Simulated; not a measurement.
```xyz
24
Lattice="7.4300 0.0000 0.0000 -3.7150 6.4345 0.0000 0.0000 0.0000 9.8381" Properties=species:S:1:pos:R:3 pbc="T T T"
In    0.0000    0.0000    2.6886
In    3.7150    2.1448    5.9679
In    0.0000    4.2897    9.2473
In    3.7150    2.1448    0.5908
In    0.0000    4.2897    3.8702
In    0.0000    0.0000    7.1496
P     2.0563    3.1025    2.7239
P    -1.6586    5.2473    6.0032
P     5.7713    0.9577    9.2827
P     3.7150    0.2296    2.7239
P     0.0000    2.3744    6.0032
P     3.7149    4.5193    9.2827
P     5.3737    3.1025    2.7239
P     1.6587    5.2473    6.0032
P     1.6586    0.9577    9.2827
P    -2.0563    5.4769    0.5555
P     5.3736    1.1872    3.8349
P     1.6587    3.3321    7.1142
P     2.0564    5.4769    0.5555
P     2.0563    1.1872    3.8349
P    -1.6587    3.3321    7.1142
P     0.0000    1.9152    0.5555
P     3.7149    4.0601    3.8349
P     0.0000    6.2050    7.1142
```

Space group R-3m.

Theory: DFT PBEsol, scalar-relativistic, plane waves, PAW.

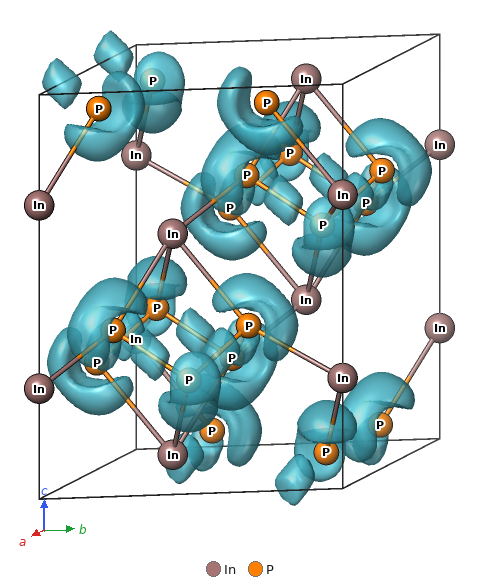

InP3. Isosurface of the electron localisation function at 0.8 (cyan), seen slightly off an axis. Core shells and regions of very low density are left out. Sticks mark near contacts.

Core electrons are frozen (PAW), and the valence fields are smoothed inside the atomic spheres.

**Identify the bonds, lone pairs and shells in this picture.**

The surface consists of 18 regions between bonded P–P atoms and 18 regions wrapped around P (the valence shell of each), counted in one cell of 24 atoms. Regions shared between cells count once.

Values along some short contacts:
P–P (2.21 Å): the ELF peaks at about 0.90 between the atoms. In–P (2.64 Å): the ELF peaks at about 0.90 in the valence shell of P, 0.8 Å from its nucleus, and is about 0.55 at the midpoint.

**Does the calculation make it a metal, or give it a gap?**

It is gapless in this calculation (a metal or semimetal).

Cost: the PBEsol single point behind this (8 atoms in its input) took 4.3 s of wall time on 2 threads of Intel Xeon 6975P-C (Granite Rapids), with a peak memory of 0.39 GiB. The command was `dft run input.yaml --threads 2 --pin off --max-ram 5120MiB --backend cpu --events-out ev --progress --plain --runs-dir out`. The host was shared, and the program was a development build.
